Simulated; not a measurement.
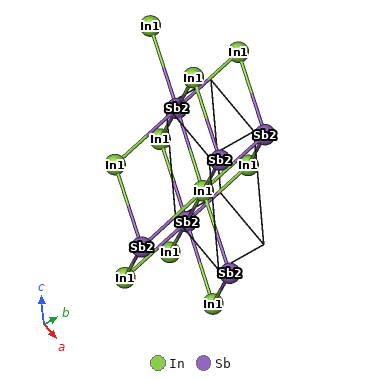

The system is InSb (Imm2, No. 44; 2 atoms in the cell); the picture shows the reference structure. The energy is mapped over volume and the cell's shape. First axis: volume per atom. Second axis: stretch along c over the lengths across it, relative to the relaxed cell. Nothing is relaxed (fractional coordinates fixed). Grid: 5 × 5 points. Points are written as (first, second). All energies are given in meV/atom relative to the lowest grid point. The calculation used DFT PBE, scalar-relativistic, plane waves, PAW. Settings: cutoff 420 eV, k-mesh 18×18×18, gaussian smearing 0.15 eV, no spin polarisation.

Its coordinates:

```
CELL_PARAMETERS angstrom
-2.79107 3.06174 1.65216
2.79107 -3.06174 1.65216
2.79107 3.06174 -1.65216
ATOMIC_POSITIONS crystal
In 0.62306 0.12306 0.50000
Sb 0.12611 0.12611 0.00000
```

The input of one point:

```yaml
crystal:
  lattice:
    - [-2.791072104, 3.0617378548, 1.6521565423]
    - [2.791072104, -3.0617378548, 1.6521565423]
    - [2.791072104, 3.0617378548, -1.6521565423]
  atoms:
    - { symbol: In, position: [0.6230638026, 0.1230638026, 0.5] }
    - { symbol: Sb, position: [0.1261101974, 0.1261101974, 0.0] }
basis:
  ecutwfc: 420
kpoints:
  mp_grid: { grid: [18, 18, 18] }
hamiltonian:
  xc: pbe
  pseudopotentials: { kind: paw, paw: { folder: soft_1 } }
scf:
  occupations: { method: gaussian, width: 0.15 }
output:
  forces: true
  stress: true
  eigenvalues: true
```

Range: volume per atom from 24.85 to 31.63 Å³; stretch along c over the lengths across it, relative to the relaxed cell from 0.886 to 1.128.

**What landscape does the calculation give?**

The lowest grid point is at (28.24 Å³, 1.000). No other kind of well shows on this grid. The highest grid point, (24.85 Å³, 0.886), lies 136 meV/atom above the lowest. Round the minimum the two coordinates are nearly uncoupled.

| second ↓, first → | 24.85 | 26.54 | 28.24 | 29.93 | 31.63 |
| --- | --- | --- | --- | --- | --- |
| 1.128 | 129 | 59 | 33 | 39 | 67 |
| 1.062 | 91 | 28 | 9 | 20 | 52 |
| 1.000 | 77 | 17 | 0 | 13 | 47 |
| 0.942 | 88 | 27 | 9 | 21 | 54 |
| 0.886 | 136 | 66 | 40 | 45 | 72 |

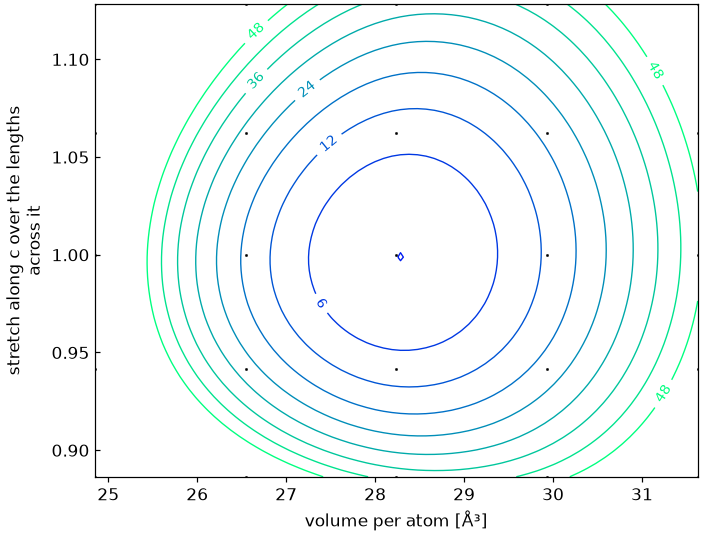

Drawn: contour lines labelled in meV/atom (none above 48), dots at the grid points. Between grid points the surface is interpolated.

Each point was launched as `dft run input.yaml --threads 2 --pin off --max-ram 4096MiB --backend cpu --events-out ev --progress --plain --runs-dir out`. The whole map (25 points run) took 29 min on 2 threads of Arm Neoverse N1 (shared host).
